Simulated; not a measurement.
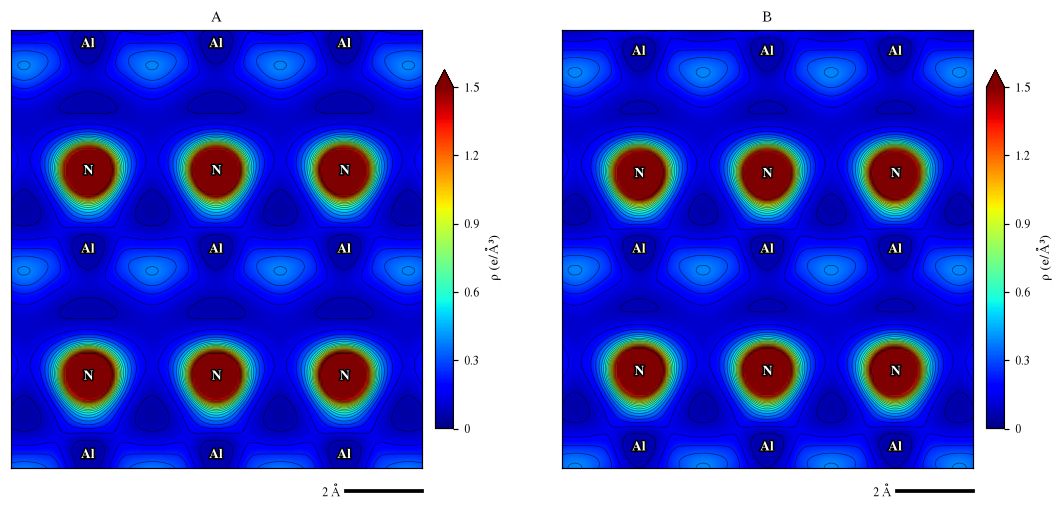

AlN. The valence charge density (pseudo) of two cells that differ in size and shape, on the (010) plane of each (indices in the axes of the calculation cell), at one length scale and on one colour scale: A has 13.4 Å³ an atom and B 12.9.

Space group P6₃mc.

Computed with DFT PBE, scalar-relativistic, plane waves, PAW.

The density is the valence pseudo-density of a PAW calculation; it isn't the true density close to the nuclei.

The larger cell:

```yaml
crystal:
  lattice:
    - [3.38066, 0.00000, 0.00000]
    - [-1.69033, 2.92774, 0.00000]
    - [0.00000, 0.00000, 5.41942]
  atoms:
    - { symbol: Al, position: [0.33333, 0.66667, 0.00173] }
    - { symbol: Al, position: [0.66667, 0.33333, 0.50173] }
    - { symbol: N, position: [0.33333, 0.66667, 0.38327] }
    - { symbol: N, position: [0.66667, 0.33333, 0.88327] }
```

The smaller cell: a = 3.381 Å, b = 3.381 Å, c = 5.219 Å, α = 90.00°, β = 90.00°, γ = 120.00°.

Q: What does the compression do to the bonding and the properties?

A: From the larger cell to the smaller, one Al–N contact goes from 2.07 to 1.99 Å, and the density at its midpoint from 0.52 to 0.59 e/Å³; the pressure goes from −28 to −25 GPa; the Kohn–Sham gap goes from 2.2 eV to 2.4 eV.

Time and hardware: of two timed runs behind this (PBE single point; inputs of 4 atoms), the shorter took 2.4 s of wall time and the longer 2.5 s, on 2 threads of AMD EPYC 7R43 (Zen 3). Launch command: `dft run input.yaml --threads 2 --pin off --max-ram 5120MiB --backend cpu --events-out ev --progress --plain --runs-dir out`. The hosts were shared, and the program was a development build.
